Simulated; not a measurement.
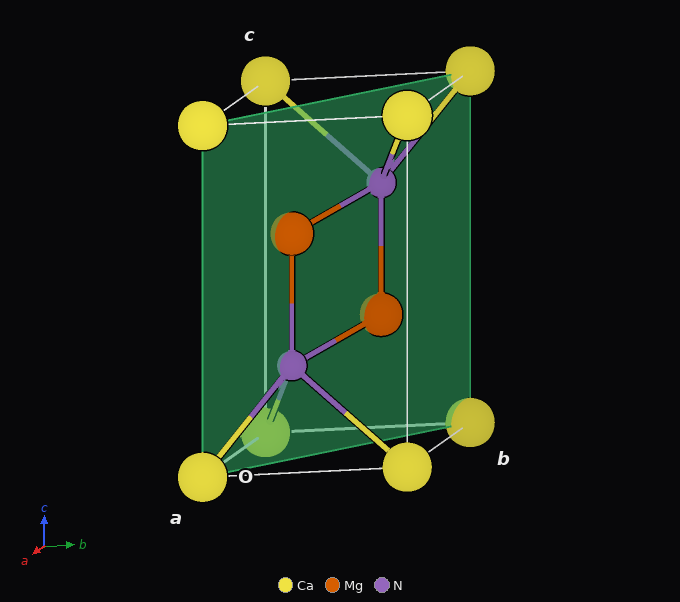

For CaMg2N2, the geometry relaxed with DFT PBE, scalar-relativistic, plane waves, PAW: every member of one family of equally spaced planes, hx + ky + lz = a whole number, that cuts the unit cell is shaded (one member passes through the origin O, touching the cell only at an edge or corner). Symmetry computed with spglib at a tolerance of 0.002 Å; standard conventional cell.

a = 3.555 Å, b = 3.555 Å, c = 6.117 Å, α = 90.00°, β = 90.00°, γ = 120.00°.

> Which (hkl) family is drawn?

(1 1 0), in four indices (1 1 −2 0); the opposite sign names the same planes. The member next to the origin meets the axes a at 1, b at 1, c never.

> What is the spacing?

d = 1.777 Å.

> Which atoms of the cell lie in these planes (within 0.03 Å)?

The Ca atom, all 2 Mg, all 2 N.

> The space group is No. 164, P-3m1. How many reflections hkl are equivalent to this one (itself included), and does it occur?

6 reflections are equivalent in the Laue class -3m. The space group allows the reflection.
